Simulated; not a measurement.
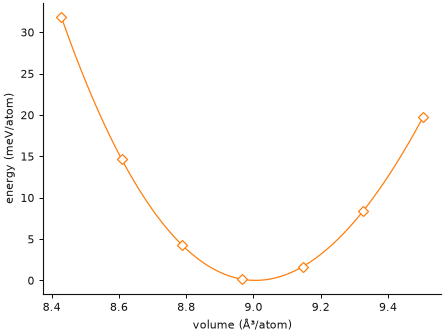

Plotted: energy against volume for BN, space group P6_3/mmc (No. 194).

Starting cell:
```
N B
1.0
     2.49824    0.00000    0.00000
    -1.24912    2.16354    0.00000
     0.00000    0.00000    6.63570
N B
2 2
Direct
  0.66667 0.33333 0.25000
  0.33333 0.66667 0.75000
  0.66667 0.33333 0.75000
  0.33333 0.66667 0.25000
```

Method: all-electron LAPW DFT, no spin polarisation; energies at scaled volumes of the given cell, shape and fractions fixed, counted from the fit's minimum, third-order Birch-Murnaghan fit. Level: r2SCAN.

k mesh 12×12×4; occupations Fermi–Dirac; smearing width 0.05 eV; potentials all electron LAPW, scalar relativistic; program settings basis error eV/atom 0.002.

This calculation gives: equilibrium volume 9.01 Å³/atom and bulk modulus 249 GPa.

Now the level changes from r2SCAN to LDA. What happens?

The equilibrium volume falls from 9.01 to 8.87 Å³/atom (−1.6 %) and the bulk modulus hardly changes (249 and 252 GPa).

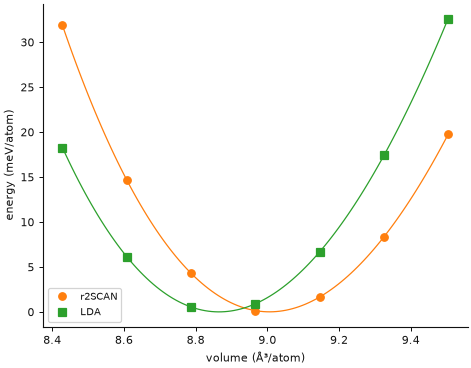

The two results together.

For both, limits of the calculation: the atomic fractions, and in a volume scan the shape, are frozen while scaling, which makes layered, chain and framework solids too stiff.

V0 and the bulk modulus come from third-order Birch–Murnaghan fits.

Wall time of the runs with 4 atoms in the input: LDA equation of state, 63 s; r2SCAN equation of state, 71 s. They ran on 2 threads of Arm Neoverse V2. This isn't a like-for-like benchmark. The hosts were shared with other jobs. The program was a development build.
